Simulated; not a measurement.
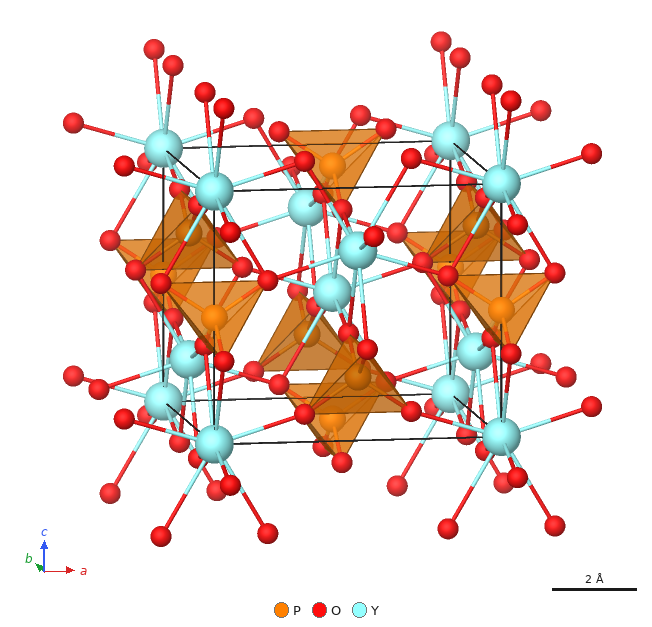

The image is a polyhedral drawing of a crystal, viewed slightly off an axis. Lines trace the edges of the conventional unit cell. Some atoms of the next cells are drawn as well. Cell: a = 6.97 Å, b = 6.97 Å, c = 6.11 Å, α = 90.00°, β = 90.00°, γ = 90.00°.

This is a structure as deposited in the Crystallography Open Database, scaled to 104.0 % of the listed volume, not relaxed. A calculation with the program used it as input.

### Describe the crystal.

The material is YPO4. The lattice is body-centred tetragonal and the space group I4_1/amd (No. 141). With Z = 4, the cell contains 4 Y, 4 P, 16 O. The polyhedra are PO4 tetrahedra; they share no atoms with one another. P is coordinated by four O in a tetrahedral arrangement at about 1.6 Å. The coordination shell of O holds two Y and one P (about 2.3 to 2.5 Å to Y, 1.6 Å to P). The Y atoms are each bonded to eight O at about 2.3 to 2.5 Å. The bonds build a three-dimensional framework.

The numbers come from DFT, PAW plane waves, PBE, using wavefunction cutoff 420 eV, k-points about 0.26 Å⁻¹ apart, Fermi-Dirac smearing of 0.1 eV, no spin polarisation.

### What is the electronic character?

An insulator at this level, with a gap of 5.43 eV on the k-mesh.

### What charge does Bader's analysis assign to each element?

Y +2.29 e; P +3.74 e; O -1.51 e.

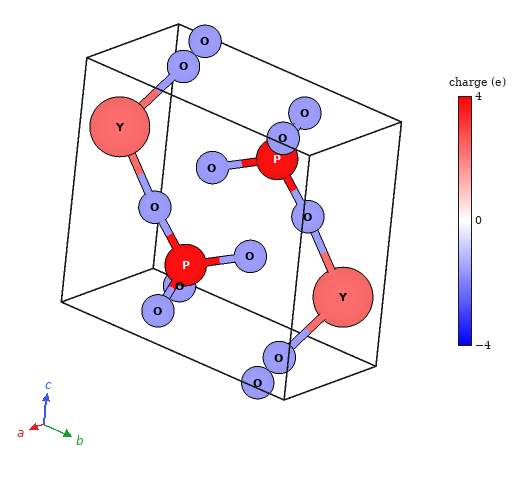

The atoms coloured by those charges. The run's cell of 12 atoms is drawn, so axes and origin can differ from the first picture.

### Does this geometry sit at a stationary point of the energy?

No. The largest force is 1.34 eV/Å, on O. The pressure is -3.0 GPa. The stress isn't hydrostatic: its largest component is 5.1 GPa in size.

Timing: the run behind this (12 atoms in its input) took 86 s of wall time on one thread (processor not recorded). The program was a development build.
